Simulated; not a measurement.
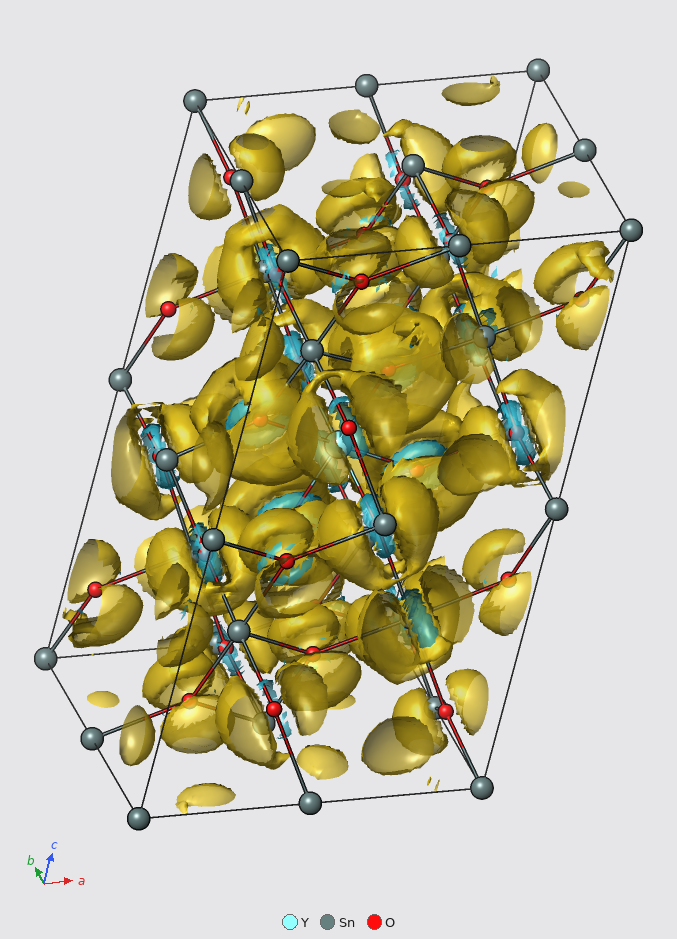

*Y on a tin site in SnO2 (48-site supercell, charge −1 at the neutral defect's positions). Change of density from the neutral defect, for each electron added, positive where density is gained: yellow surfaces at +0.002 and cyan ones at −0.002 1/Å³, in the supercell (defect at the centre) seen at an oblique angle (the regions close to the nuclei are left out). Cores are masked to 1.0 Å (Y), 0.9 Å (Sn) and 0.6 Å (O).*

Host space group Pnnm; k mesh 2×2×1, Gaussian smearing of 0.05 eV; spin-polarised; the charge is compensated by a uniform background, with no correction for the cell's size. The host cell comes from a database of computed structures, not from a measurement. Periodic copies of the defect are only 7.6 Å apart, so its states may overlap. The defect started at one place with small seeded moments; other sites and spin states weren't tried.

Method: DFT PBE, scalar-relativistic, plane waves, PAW.

In a PAW calculation such maps are meaningful between the atoms, not at the nuclei.

> Where does the charge come from or go?

The map is the change of the whole density, so it holds the host's screening as well as the carrier: about 10 % of it stands above the even share that like atoms far from the site hold, and about 20 % lies on the seven atoms within 2.3 Å of the site, out of 48.
- Shares are sums over atomic cells sized by the Bader volumes.
- The moment goes from 0.3 to 0.0 μB; a value that isn't whole means levels partly filled under the smearing.
- The neutral cell has no gap at its Fermi level: its highest electrons sit in a partly filled band, so moments needn't be whole; PBE's narrow gaps, its spreading of carriers and the small cell can add to this.

Time and hardware: 4 timed runs behind this (inputs of 48 atoms) took 12 s to 4.6 min of wall time each, on 4 threads of AMD EPYC 7R43 (Zen 3). Launch command: `dft run input.yaml --threads 4 --pin off --max-ram 10240MiB --backend cpu --events-out ev --progress --plain --runs-dir out`. The machines were shared, so the times are rough. The program was a development build.
